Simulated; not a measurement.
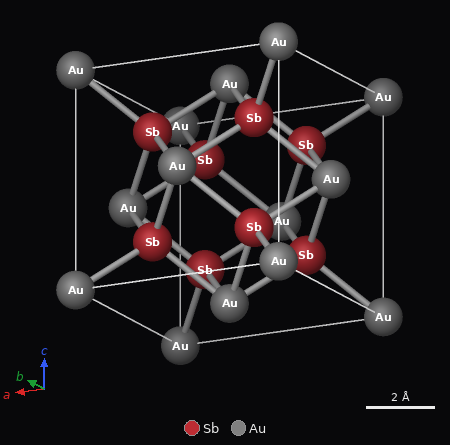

This ball-and-stick model is shown from a general direction. The lines enclose the conventional unit cell; boundary atoms appear with their images.

Sb$_{2}$Au, space group Fm-3m (No. 225), a = 6.77 Å, b = 6.77 Å, c = 6.77 Å, α = 90.00°, β = 90.00°, γ = 90.00°.

Computed with DFT LDA, scalar-relativistic, plane waves, PAW. Settings: cutoff 420 eV, k-points about 0.13 Å⁻¹ apart, Fermi-Dirac smearing of 0.15 eV, no spin polarisation.

Classify it as metallic or gapped, with the value.

No gap: in this calculation bands cross the Fermi level.

What is the pressure at this volume?

The computed pressure is -1.7 GPa (stretched: it would shrink).

The structure was taken from a structure based on an entry of the Crystallography Open Database. The cell was then strained or its atoms displaced on purpose. A calculation with the program used it as input.

Timing: the LDA single point behind this (3 atoms in its input) took 12 s of wall time on one thread of Arm Neoverse V1, with a peak memory of 0.41 GiB. The host was shared with other jobs. The program was a development build.
